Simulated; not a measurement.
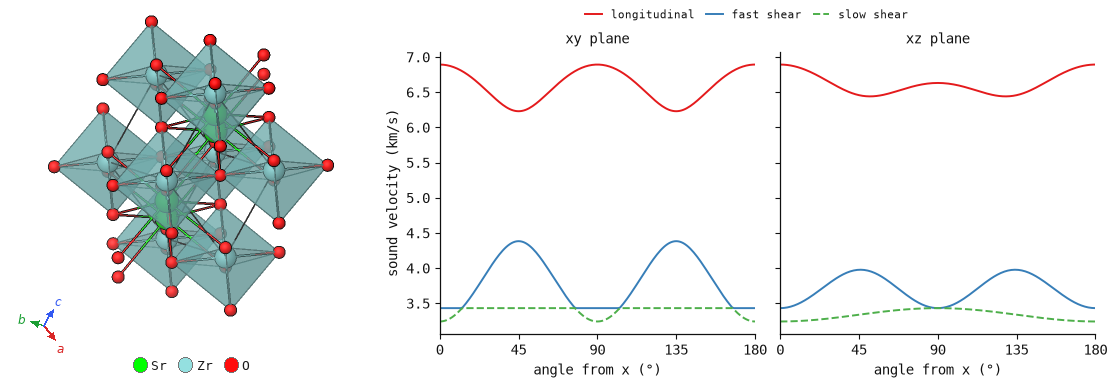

The figure shows the sound velocities against the direction of travel in the xy and xz planes, from the elastic constants and the density for Sr₂ZrO₄, space group I4/mmm (No. 139). The cell is drawn beside the plot.

Structure:
```
CELL_PARAMETERS angstrom
-2.07498 2.07498 6.40320
2.07498 -2.07498 6.40320
2.07498 2.07498 -6.40320
ATOMIC_POSITIONS crystal
Sr 0.35260 0.35260 0.00000
Sr 0.64740 0.64740 0.00000
Zr 0.00000 0.00000 0.00000
O 0.16540 0.16540 0.00000
O 0.83460 0.83460 0.00000
O 0.50000 0.00000 0.50000
O 0.00000 0.50000 0.50000
```

Method: elastic stress-strain coefficients at zero temperature from small strains of the given cell, Voigt order xx yy zz yz xz xy, Cartesian axes of the cell vectors; plane waves with PAW datasets, Γ-centred k mesh. Level: PBE, no spin polarisation.

wave cutoff 420 eV; k mesh 8×8×8; occupations fixed; ions relaxed; strain amplitude 0.002.

**How fast does sound travel along the Cartesian axes?**

Along x the longitudinal wave runs at 6.89 km/s and the transverse ones at 3.43 and 3.24 km/s; along y the longitudinal wave runs at 6.89 km/s and the transverse ones at 3.43 and 3.24 km/s; along z the longitudinal wave runs at 6.63 km/s and the transverse ones at 3.43 and 3.43 km/s; along x + y they run at 6.23, 4.38 and 3.43 km/s (density 4.98 g/cm³).

Timing: a run of the PBE elastic-constant calculation behind this (7 atoms in its input) needed 15 min of wall time on one thread of Arm Neoverse V1, with a peak memory of 0.79 GiB. Command: `dft run input.yaml --threads 1 --pin off --max-ram 2560MiB --backend cpu --events-out ev --progress --plain --runs-dir out`. The host was shared, so the time is rough. The program was a development build.
